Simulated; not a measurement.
Take the following structure.

```
Ba Ti O
1.0
     5.65777    0.00000    0.00000
    -2.82888    4.89977    0.00000
     0.00000    0.00000    6.95729
Ba Ti O
3 3 9
Direct
  0.00000 0.00000 0.00000
  0.66667 0.33333 0.33333
  0.33333 0.66667 0.66667
  0.33333 0.66667 0.15307
  0.00000 0.00000 0.48640
  0.66667 0.33333 0.81973
  0.49707 0.99413 0.01223
  0.00587 0.50293 0.01223
  0.49707 0.50293 0.01223
  0.16373 0.32747 0.34557
  0.67253 0.83627 0.34557
  0.16373 0.83627 0.34557
  0.83040 0.66080 0.67890
  0.33920 0.16960 0.67890
  0.83040 0.16960 0.67890
```

**Before looking at a picture, describe the arrangement of atoms.**

Composition: BaTiO3. The lattice is rhombohedral (trigonal R) and the space group R3m (No. 160). Content of the cell: 3 Ba, 3 Ti, 9 O (Z = 3). The polyhedra are TiO6 octahedra; they share corners. Each Ba has twelve O in a cuboctahedral arrangement at 2.78 to 2.89 Å. The coordination shell of Ti holds six O in a distorted octahedral arrangement at 1.88 to 2.13 Å. Each O is bonded to four Ba and two Ti in a distorted octahedral arrangement (2.78 to 2.89 Å to Ba, 1.88 to 2.13 Å to Ti). The bonds build a three-dimensional framework.

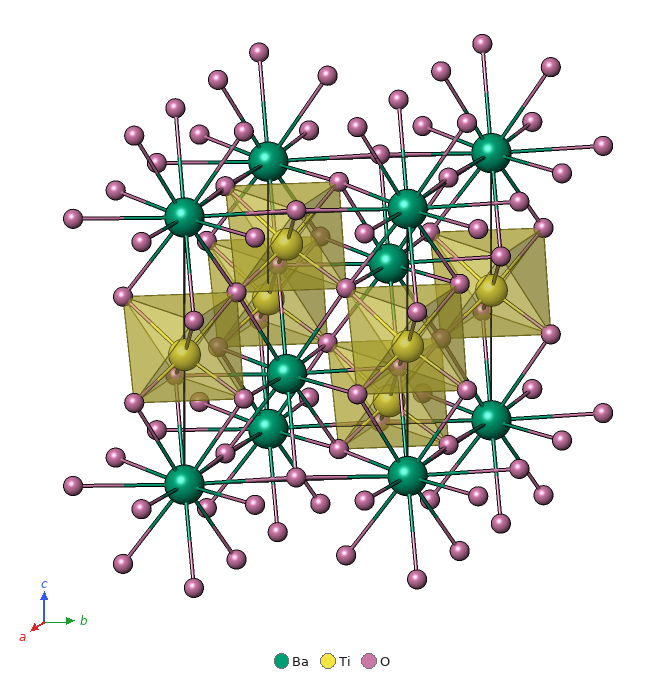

Structure drawing (polyhedral), viewed slightly off an axis. The conventional unit cell is drawn as a box. A few atoms beyond the faces are included.

Provenance: a structure as deposited in the Crystallography Open Database; not relaxed. The program was used for an electronic-structure calculation on it.

Time and hardware: the run behind this (5 atoms in its input) took 63 s on one thread (processor not recorded). The program was a development build.
